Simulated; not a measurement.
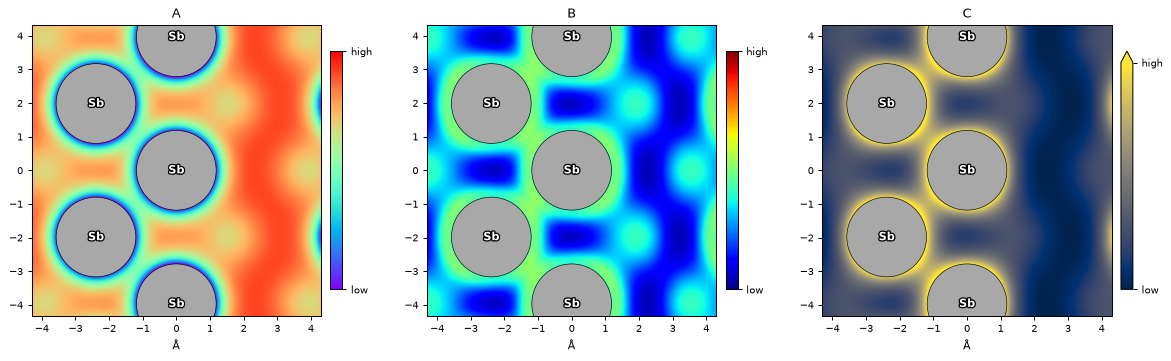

Sb: 3 fields on the (100) plane of the conventional cell, with unlabelled colour scales. Grey discs cover the atomic cores.

Space group I4/mcm; a structure from a database of computed crystals, not necessarily the ambient phase; computed pressure about 4 GPa in this cell.

The calculation used Kohn-Sham DFT of a periodic cell, r2SCAN, built-in PAW.

### The panels show electron localisation function, electrostatic potential energy of an electron and valence pseudo-density in some order. Assign them.

Panel A: electrostatic potential energy of an electron (low next to the atoms, rising into the space between them). Panel B: electron localisation function. Panel C: valence pseudo-density. From the grid: Sb–Sb (3.11 Å): the density is about 0.25 e/Å³ at the midpoint; the ELF is about 0.50 at the midpoint.

The r2SCAN single point behind this (4 atoms in its input) took 13 s of wall time on 2 threads of Arm Neoverse V2, with a peak memory of 0.86 GiB. The host was shared, so the time is rough. The program was a development build.
